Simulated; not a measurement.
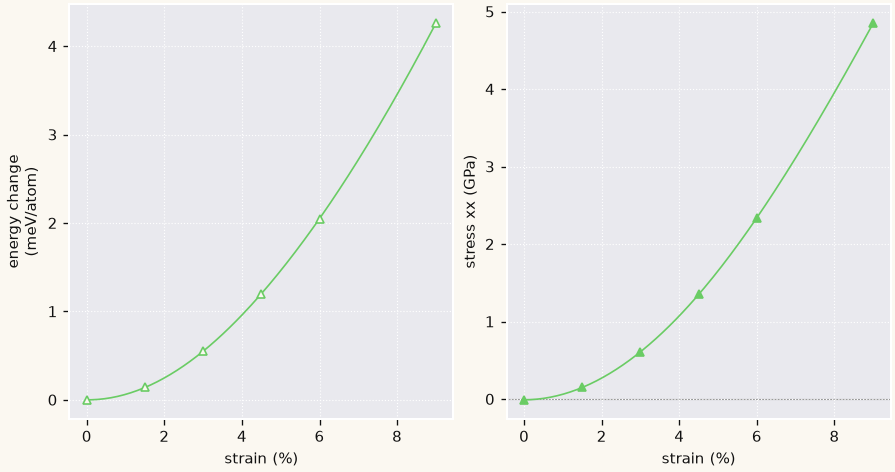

The plot gives the computed energy change and stress xx against strain for HfO₂, space group P4_2/nmc (No. 137).

Cell as given: a = 3.577 Å, b = 3.577 Å, c = 5.203 Å, α = 90.00°, β = 90.00°, γ = 90.00°; 6 atoms.

How it was computed, with an electronic-structure code: energy, stress and cell of a relaxed crystal along a series of strains, atoms and what the cell freedom names relaxed within the symmetry; stress is positive in compression; plane waves with PAW datasets, Γ-centred k mesh; energies extrapolated to zero smearing. Level: r2SCAN, no spin polarisation.

```
       setting                                                  value
   wave cutoff                                                 500 eV
        k mesh                                                  6×6×6
   occupations                                               Gaussian
smearing width                                                0.02 eV
   strain kind                                               shear ca
  cell freedom  cell held, c moved along a by strain times its height
```

Question: What does the energy change do across the range?

Answer: It rises from 0.00 meV/atom at strain 0.0 % to 4.26 meV/atom at 9.0 %.

Question: What does the stress xx do across the range?

Answer: It rises from −0.01 GPa at strain 0.0 % to 4.85 GPa at 9.0 %.

The computed values:

```json
{"strain (%)": "0.0", "energy change (meV/atom)": "0.00", "stress xx (GPa)": "-0.01"}
{"strain (%)": "1.5", "energy change (meV/atom)": "0.14", "stress xx (GPa)": "0.15"}
{"strain (%)": "3.0", "energy change (meV/atom)": "0.55", "stress xx (GPa)": "0.61"}
{"strain (%)": "4.5", "energy change (meV/atom)": "1.20", "stress xx (GPa)": "1.35"}
{"strain (%)": "6.0", "energy change (meV/atom)": "2.05", "stress xx (GPa)": "2.34"}
{"strain (%)": "9.0", "energy change (meV/atom)": "4.26", "stress xx (GPa)": "4.85"}
```

Wall time of the runs with 6 atoms in the input: r2SCAN single point, 4.4 s; r2SCAN relaxation (5 runs), 42 to 63 s each. They ran on one thread of AMD EPYC 9R45 (Zen 5). Launch command: `dft run input.yaml --threads 1 --pin off --max-ram 2560MiB --backend cpu --events-out ev --progress --plain --runs-dir out`. Each time covers all that its run computed. The hosts were shared with other jobs. The program was a development build.
